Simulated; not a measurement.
Take the following structure.

```yaml
crystal:
  lattice:
    - [5.16156, 0.00000, 0.00000]
    - [0.00000, 5.29994, 0.00000]
    - [0.00000, 0.00000, 8.55074]
  atoms:
    - { symbol: Sn, position: [0.74695, 0.50018, 0.12412] }
    - { symbol: Sn, position: [0.75305, 0.49982, 0.62412] }
    - { symbol: Sn, position: [0.24695, 0.99982, 0.87588] }
    - { symbol: Sn, position: [0.25305, 0.00018, 0.37588] }
    - { symbol: F, position: [0.01687, 0.63567, 0.95696] }
    - { symbol: F, position: [0.48313, 0.36433, 0.45696] }
    - { symbol: F, position: [0.51687, 0.86433, 0.04304] }
    - { symbol: F, position: [0.98313, 0.13567, 0.54304] }
    - { symbol: F, position: [0.89846, 0.74989, 0.29561] }
    - { symbol: F, position: [0.60154, 0.25011, 0.79561] }
    - { symbol: F, position: [0.39846, 0.75011, 0.70439] }
    - { symbol: F, position: [0.10154, 0.24989, 0.20439] }
```

> Summarise the structure in words.

The material is SnF$_{2}$. The space group is P2_12_12_1 (No. 19); the lattice is primitive orthorhombic. It has 12 atoms to the cell (4 Sn, 8 F). About every Sn there are four F at 2.12 to 2.37 Å. The coordination shell of F holds two Sn in a bent arrangement at 2.12 to 2.37 Å. The bonds build a three-dimensional framework.

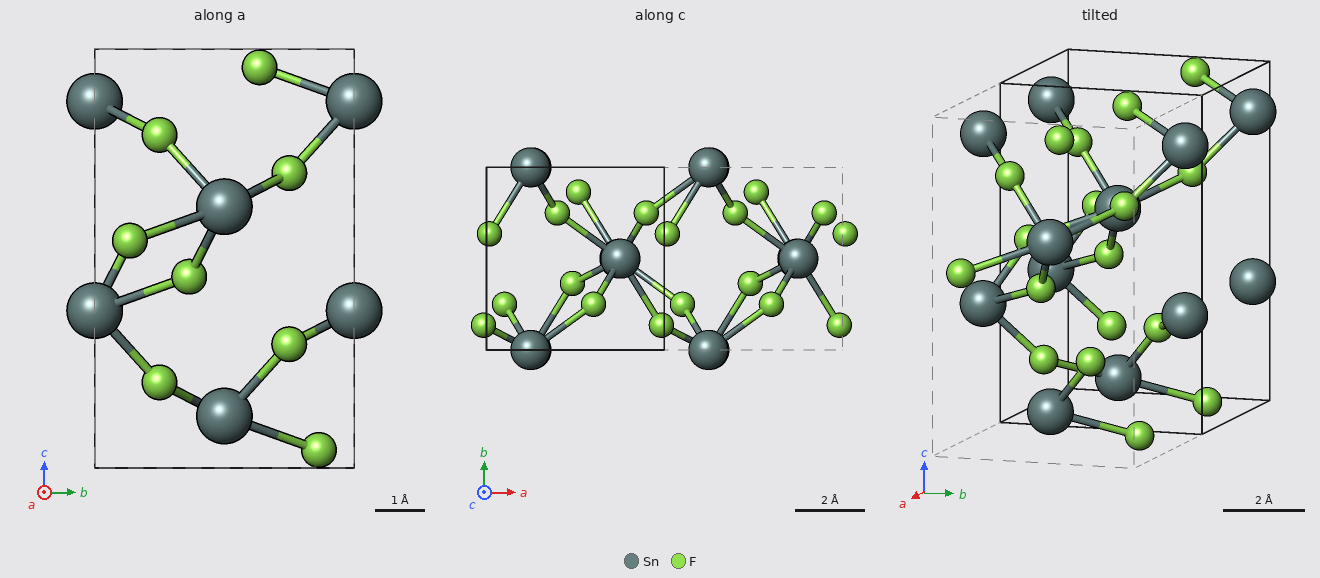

This ball-and-stick model is shown along the a axis, along the c axis and slightly off an axis. One conventional unit cell is drawn solid; the view covers 2×1×1 cells. Colours: tin teal, fluorine green.

Starting structure: a structure as deposited in the Crystallography Open Database. The geometry comes from a coarse first relaxation with the program, DFT PBE, scalar-relativistic, plane waves, PAW.

Run time: the PBE cell relaxation behind this (12 atoms in its input) took 2.2 min on one thread of Intel Xeon 6975P-C (Granite Rapids), with a peak memory of 0.58 GiB. Command: `dft run input.yaml --threads 1 --pin off --max-ram 2560MiB --backend cpu --events-out ev --progress --plain --runs-dir out`. The host was shared, so the time is rough. The program was a development build.
